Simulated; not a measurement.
# Run report: C, geometry relaxation (part 3 of 3)

Continued. System: C (slab, 11 atoms in the cell). Method: DFT PBEsol, scalar-relativistic, plane waves, PAW, spin-polarised; cutoff 420 eV, 12×12×1 k-mesh, Gaussian smearing of 0.05 eV, collinear spins. The structure derives from an entry of the Crystallography Open Database. The input holds or restrains some coordinates. It belongs to a series of runs on one base structure; here: C put at a top C site.

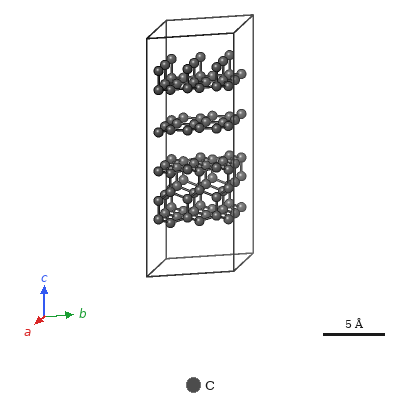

The geometry at step 3 of the log (ball-and-stick view of the 3 × 3 repeat of the cell, with the vacuum cut short, seen slightly off an axis).

Output, continued
```
--- Per-component energies (eV) ---
  E_band       = -291.362684
  E_kinetic    = 984.742123
  E_local      = -33260.878023  (includes V_loc(G=0)·N_el)
  E_nonlocal   = 298.994897
  E_hartree    = 16204.141072
  E_xc         = -522.859379
  E_vxc        = -650.036144  (∫ρ·V_xc dr)
  E_paw        = -1046.425074  (= ΣΔE_a)
  E_vpaw       = -71.654623  (= ΣTr[D̂ρ^β])
  E_aug_tail   = 0.000079  (compensation charges beyond the density's cutoff)
  E_efield     = 0.000465  (sawtooth field / dipole correction)
  E_vefield    = -0.814143  (∫n·V_field dr)
  E_ewald      = 14638.348820
  E_core_change = 0.232106  (= ΣΔE_core)
  E_smearing   = -0.002073  (= −TS)
  E_closure    = -0.000000  (closes the sum)
  Σ components = -2703.704988   (vs F -2703.704988, Δ=0.00e0)
--- Forces (eV/Å), atoms counted from 1 ---
  atom   1  C      0.00000000     0.00000000     3.40275835
  atom   2  C     -0.00000000    -0.00000000    -4.21713250
  atom   3  C      0.00000000    -0.00000000     1.04756628
  atom   4  C     -0.00000000     0.00000000    -2.25990471
  atom   5  C      0.00000000     0.00000000     2.01942105
  atom   6  C      0.00000000    -0.00000000     0.00601191
  atom   7  C      0.00000000    -0.00000000    -0.00249028
  atom   8  C     -0.00000000     0.00000000    -0.00273688
  atom   9  C      0.00000000     0.00000000    -0.00494214
  atom  10  C      0.00000000    -0.00000000     0.00891769
  atom  11  C      0.00000000     0.00000000     0.00246943
  max |Σ_I F_I| component: 6.18e-5 eV/Å
--- Band table (eV; the first three rows and the last of 38) ---
  k-point 0 ↑: bands = ["-19.5149", "-18.9032", "-17.4136", "-16.7541", "-14.8435", "-10.8099", "-9.3413", "-5.2967", "-4.6429", "-4.0376", "-1.8178", "-1.8178", "-0.9756", "-0.9756", "-0.5957", "-0.5957", "0.4248", "0.4248", "1.0091", "1.9116", "1.9116", "3.1674", "3.5573", "6.6958", "6.6958", "7.7620", "7.8749", "7.8749", "8.3071", "8.6648", "9.0462", "9.5748", "9.5786", "9.5786"]
  k-point 1 ↑: bands = ["-19.3424", "-18.7387", "-17.2448", "-16.5937", "-14.6830", "-10.6473", "-9.1857", "-5.1186", "-4.5063", "-3.8749", "-2.5340", "-2.1500", "-1.8296", "-1.3261", "-1.2385", "-0.9236", "-0.3775", "0.0914", "0.9683", "1.3385", "1.5846", "3.2332", "3.5719", "6.2507", "6.6769", "7.8205", "8.0094", "8.3846", "8.5109", "8.8627", "9.2772", "9.5242", "9.8916", "9.9921"]
  k-point 2 ↑: bands = ["-18.8268", "-18.2475", "-16.7405", "-16.1145", "-14.2028", "-10.1701", "-8.7338", "-4.6180", "-4.2747", "-4.1434", "-3.7681", "-3.3840", "-2.9253", "-2.8510", "-2.2269", "-2.1324", "-1.6920", "-0.6819", "-0.6407", "0.8255", "1.4905", "3.1667", "3.3882", "5.2246", "6.4592", "7.6243", "8.6168", "8.9028", "9.2046", "9.4501", "9.5768", "9.7436", "9.9105", "10.4251"]
  k-point 18 ↓: bands = ["-12.5882", "-12.4233", "-12.1950", "-11.5004", "-10.2706", "-10.2298", "-9.9951", "-9.9867", "-9.2693", "-8.8783", "-8.2642", "-8.0771", "-7.8933", "-7.1989", "-5.5874", "-5.5667", "-3.5938", "-3.5083", "-0.9798", "0.5876", "0.9121", "1.2731", "2.2730", "2.3475", "3.4607", "3.6857", "7.1299", "10.5503", "11.0296", "11.1810", "11.4599", "11.7134", "13.6590", "14.5695"]
--- Relaxed structure (5 steps of the walk, 5 accepted, 0 SCFs on fresh bases) ---
  F+E_penalty+E_count = -2703.70498832 eV   max|allowed force component| = 8.918e-3 eV/Å
  atoms:
    - { symbol: C, position: [0.3333333333333333, 0.6666666666666667, 0.305269094] }
    - { symbol: C, position: [0.6666666666666666, 0.3333333333333333, 0.3240382866] }
    - { symbol: C, position: [0.6666666666666666, 0.3333333333333333, 0.3799852433] }
    - { symbol: C, position: [0.3333333333333333, 0.6666666666666667, 0.3987544359] }
    - { symbol: C, position: [0.3333333333333333, 0.6666666666666667, 0.45470139260000003] }
    - { symbol: C, position: [0.6666666666666666, 0.3333333333333333, 0.468715713209018] }
    - { symbol: C, position: [0.6666666666666666, 0.3333333333333333, 0.5884436118172196] }
    - { symbol: C, position: [0.3333333333333333, 0.6666666666666667, 0.5885849973763672] }
    - { symbol: C, position: [0.3333333333333333, 0.6666666666666667, 0.7065520502812171] }
    - { symbol: C, position: [0.6666666666666666, 0.3333333333333333, 0.7132221729370127] }
    - { symbol: C, position: [0.6666666666666666, 0.3333333333333333, 0.7703338775657013] }
--- Löwdin populations: 11 sites ---
  site symbol       q [e]    m [muB]
     0      C      3.9505    -0.8209
     1      C      4.0043     0.0690
     2      C      3.9858    -0.0911
     3      C      3.9793     0.1152
     4      C      3.9918    -0.0782
     5      C      3.9583     0.7887
     6      C      3.9739    -0.0041
     7      C      3.9753     0.0146
     8      C      3.8864    -0.0072
     9      C      3.9601     0.0008
    10      C      4.0312    -0.0091
  spilling = 0.006887 (of n_electrons = 44.000000)
```

File populations.tsv
```
# site	symbol	l	j	q_up	q_dn
# orbitals = lowdin
# n_electrons = 44.000000
# spilling = 0.006887
0	C	0_2S	-	0.467611	0.587875
0	C	1_2P	-	1.097171	1.797848
1	C	0_2S	-	0.478844	0.466829
1	C	1_2P	-	1.557829	1.500828
2	C	0_2S	-	0.471713	0.486880
2	C	1_2P	-	1.475648	1.551561
3	C	0_2S	-	0.492548	0.469809
3	C	1_2P	-	1.554693	1.462253
4	C	0_2S	-	0.451575	0.465003
4	C	1_2P	-	1.505250	1.569973
5	C	0_2S	-	0.538556	0.460176
5	C	1_2P	-	1.834938	1.124622
6	C	0_2S	-	0.459592	0.459878
6	C	1_2P	-	1.525305	1.529132
7	C	0_2S	-	0.459998	0.459285
7	C	1_2P	-	1.534923	1.521076
8	C	0_2S	-	0.473124	0.473420
8	C	1_2P	-	1.466495	1.473392
9	C	0_2S	-	0.442767	0.442604
9	C	1_2P	-	1.537661	1.537065
10	C	0_2S	-	0.858343	0.858907
10	C	1_2P	-	1.152741	1.161253
```

Trajectory as extended XYZ (Å, eV, eV/Å), 5 frames, from step=1 to step=5
```
11
Lattice="2.4988 0.0000 0.0000 -1.2494 2.1640 0.0000 0.0000 0.0000 27.8443" Properties=species:S:1:pos:R:3:forces:R:3 step=1 energy=-2703.35741
C     0.0000    1.4427    8.5000    0.0000   0.0000   3.3822
C     1.2494    0.7213    9.0226    0.0000   0.0000  -4.2118
C     1.2494    0.7213   10.5804    0.0000   0.0000   0.9716
C     0.0000    1.4427   11.1030    0.0000   0.0000  -2.5300
C     0.0000    1.4427   12.6608    0.0000   0.0000   1.5067
C     1.2494    0.7213   13.0178    0.0000   0.0000   0.8016
C     1.2494    0.7213   16.0483    0.0000   0.0000   0.0844
C     0.0000    1.4427   16.0570    0.0000   0.0000   0.0109
C     0.0000    1.4427   19.9377    0.0000   0.0000  -2.3444
C     1.2494    0.7213   19.9378    0.0000   0.0000  -0.2765
C     1.2494    0.7213   21.4578    0.0000   0.0000   2.6041
11
Lattice="2.4988 0.0000 0.0000 -1.2494 2.1640 0.0000 0.0000 0.0000 27.8443" Properties=species:S:1:pos:R:3:forces:R:3 step=2 energy=-2703.57849
C     0.0000    1.4427    8.5000    0.0000   0.0000   3.3978
C     1.2494    0.7213    9.0226    0.0000   0.0000  -4.2156
C     1.2494    0.7213   10.5804    0.0000   0.0000   1.0313
C     0.0000    1.4427   11.1030    0.0000   0.0000  -2.3219
C     0.0000    1.4427   12.6608    0.0000   0.0000   1.8909
C     1.2494    0.7213   13.0433    0.0000   0.0000   0.1878
C     1.2494    0.7213   16.2420    0.0000   0.0000   0.0485
C     0.0000    1.4427   16.2475    0.0000   0.0000  -0.0119
C     0.0000    1.4427   19.8602    0.0000   0.0000  -1.5584
C     1.2494    0.7213   19.9216    0.0000   0.0000   0.1290
C     1.2494    0.7213   21.4790    0.0000   0.0000   1.4117
11
Lattice="2.4988 0.0000 0.0000 -1.2494 2.1640 0.0000 0.0000 0.0000 27.8443" Properties=species:S:1:pos:R:3:forces:R:3 step=3 energy=-2703.69983
C     0.0000    1.4427    8.5000    0.0000   0.0000   3.4026
C     1.2494    0.7213    9.0226    0.0000   0.0000  -4.2168
C     1.2494    0.7213   10.5804    0.0000   0.0000   1.0556
C     0.0000    1.4427   11.1030    0.0000   0.0000  -2.2310
C     0.0000    1.4427   12.6608    0.0000   0.0000   2.0646
C     1.2494    0.7213   13.0546    0.0000   0.0000  -0.0862
C     1.2494    0.7213   16.3224    0.0000   0.0000  -0.1017
C     0.0000    1.4427   16.3200    0.0000   0.0000   0.1184
C     0.0000    1.4427   19.6683    0.0000   0.0000   0.2388
C     1.2494    0.7213   19.8638    0.0000   0.0000   0.0827
C     1.2494    0.7213   21.4725    0.0000   0.0000  -0.3290
11
Lattice="2.4988 0.0000 0.0000 -1.2494 2.1640 0.0000 0.0000 0.0000 27.8443" Properties=species:S:1:pos:R:3:forces:R:3 step=4 energy=-2703.70385
C     0.0000    1.4427    8.5000    0.0000   0.0000   3.4032
C     1.2494    0.7213    9.0226    0.0000   0.0000  -4.2175
C     1.2494    0.7213   10.5804    0.0000   0.0000   1.0471
C     0.0000    1.4427   11.1030    0.0000   0.0000  -2.2621
C     0.0000    1.4427   12.6608    0.0000   0.0000   2.0187
C     1.2494    0.7213   13.0508    0.0000   0.0000   0.0133
C     1.2494    0.7213   16.4115    0.0000   0.0000   0.0837
C     0.0000    1.4427   16.4211    0.0000   0.0000  -0.1029
C     0.0000    1.4427   19.6632    0.0000   0.0000  -0.0628
C     1.2494    0.7213   19.8413    0.0000   0.0000   0.1017
C     1.2494    0.7213   21.4369    0.0000   0.0000  -0.0221
11
Lattice="2.4988 0.0000 0.0000 -1.2494 2.1640 0.0000 0.0000 0.0000 27.8443" Properties=species:S:1:pos:R:3:forces:R:3 step=5 energy=-2703.70499
C     0.0000    1.4427    8.5000    0.0000   0.0000   3.4028
C     1.2494    0.7213    9.0226    0.0000   0.0000  -4.2171
C     1.2494    0.7213   10.5804    0.0000   0.0000   1.0476
C     0.0000    1.4427   11.1030    0.0000   0.0000  -2.2599
C     0.0000    1.4427   12.6608    0.0000   0.0000   2.0194
C     1.2494    0.7213   13.0511    0.0000   0.0000   0.0060
C     1.2494    0.7213   16.3848    0.0000   0.0000  -0.0025
C     0.0000    1.4427   16.3887    0.0000   0.0000  -0.0027
C     0.0000    1.4427   19.6734    0.0000   0.0000  -0.0049
C     1.2494    0.7213   19.8592    0.0000   0.0000   0.0089
C     1.2494    0.7213   21.4494    0.0000   0.0000   0.0025
```

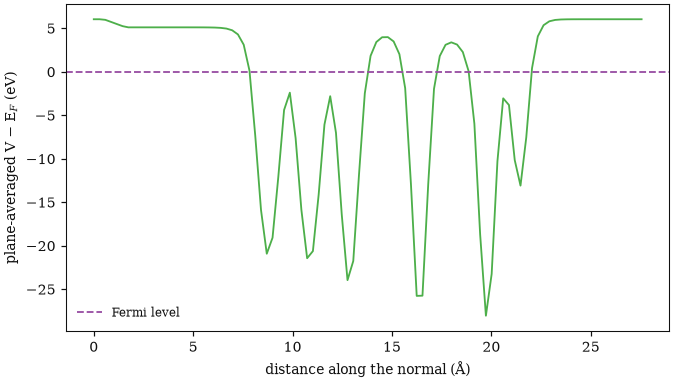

Plane average of the electrostatic potential energy of an electron across the cell, from the Fermi level. The vacuum level lies 6.05 eV above the Fermi level on the upper side and 5.12 eV on the lower.

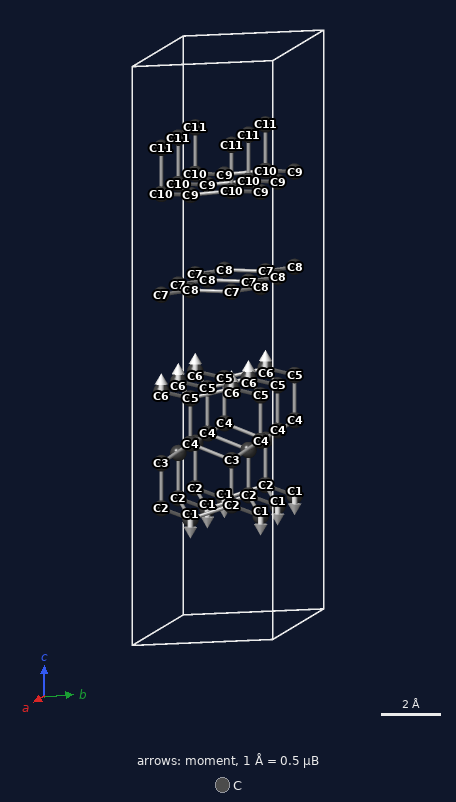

Magnetic moments of the sites as white arrows (ball-and-stick view of the 3 × 2 repeat of the cell, with the vacuum cut short, seen slightly off an axis; atoms are numbered from 1 in the order of the input); small moments hardly show. The run is collinear, so the axis drawn is arbitrary. Site moments: C1 (−0.34 μB); C6 (0.32 μB); C4 (0.06 μB). They are counted near the atoms and needn't add up to the moment of the cell.

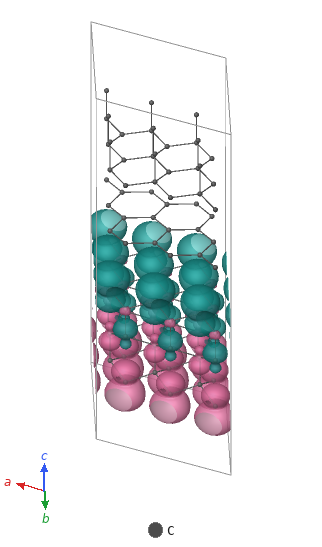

Isosurfaces of the spin density at +0.03 (teal) and −0.03 e/Å³ (pink), seen at an oblique angle. Sticks mark near contacts. The cell of the calculation (11 atoms) carries 0.0 μB net. The plotted fields are those of the smooth pseudo-waves, so they aren't physical inside the PAW spheres.

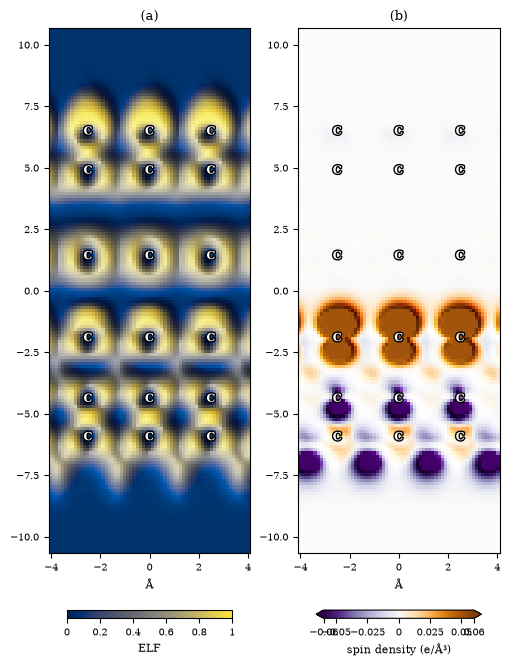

(a) electron localisation function; (b) spin density (up minus down) on the (010) plane of the calculation cell, a cut from vacuum to vacuum. The section cuts through C sites. The cell of the calculation (11 atoms) carries 0.0 μB net.

This output came from the following input.

The input
```yaml
crystal:
  lattice:
    - [2.4988149646, 0.0, 0.0]
    - [-1.2494074823, 2.1640372387, 0.0]
    - [0.0, 0.0, 27.8442861297]
  atoms:
    - { symbol: C, position: [0.3333333333, 0.6666666667, 0.305269094] }
    - { symbol: C, position: [0.6666666667, 0.3333333333, 0.3240382866] }
    - { symbol: C, position: [0.6666666667, 0.3333333333, 0.3799852433] }
    - { symbol: C, position: [0.3333333333, 0.6666666667, 0.3987544359] }
    - { symbol: C, position: [0.3333333333, 0.6666666667, 0.4547013926] }
    - { symbol: C, position: [0.6666666667, 0.3333333333, 0.4675208843] }
    - { symbol: C, position: [0.6666666667, 0.3333333333, 0.5763587933] }
    - { symbol: C, position: [0.3333333333, 0.6666666667, 0.5766710011] }
    - { symbol: C, position: [0.3333333333, 0.6666666667, 0.7160442768] }
    - { symbol: C, position: [0.6666666667, 0.3333333333, 0.7160459545] }
    - { symbol: C, position: [0.6666666667, 0.3333333333, 0.7706352513], spin: 2.0 }
basis:
  ecutwfc: 420
kpoints:
  mp_grid: { grid: [12, 12, 1] }
hamiltonian:
  xc: pbesol
scf:
  occupations: { method: gaussian, width: 0.05 }
output:
  forces: true
  eigenvalues: true
  populations: true
  write_density: true
  write_potential: true
  elf: true
  volumetric_format: npy
magnetization:
  spin_polarized: true
relax:
  adjacent_minimum: "off"
  f_tol: 0.03
  max_steps: 70
  constraints: [{ sites: [0, 1, 2, 3, 4] }]
efield:
  axis: 3
  dipole_correction: true
  ramp_width: 0.04
```

Launched with:
```bash
dft run input.yaml --threads 2 --pin off --max-ram 5120MiB --backend cpu --events-out ev --progress --plain --runs-dir out
```

Results in brief

- outcome: converged under the restraints of the input
- electrons treated: 44
- free energy: −2703.7050 eV
- work function, top face: 6.05 eV
- work function, bottom face: 5.12 eV
- Fermi energy: 2.696 eV
- gap on the k-point mesh: none (metallic)
- net moment of the cell: −0.02 μB
- integrated absolute moment: 1.77 μB
- final volume: 150.57 Å³
- work function (upper face): 6.05 eV
- largest force (length of the vector) at the end, held atoms and coordinates included: 4.217 eV/Å
- hardware: 2 threads of AMD EPYC (Zen 3), 192 GiB of memory available, shared host
- wall time: 2.1 min (CPU time 4 min)
- peak memory: 0.51 GiB

Notes

The program warns: the exchange-correlation potential is rough where the density is thin.
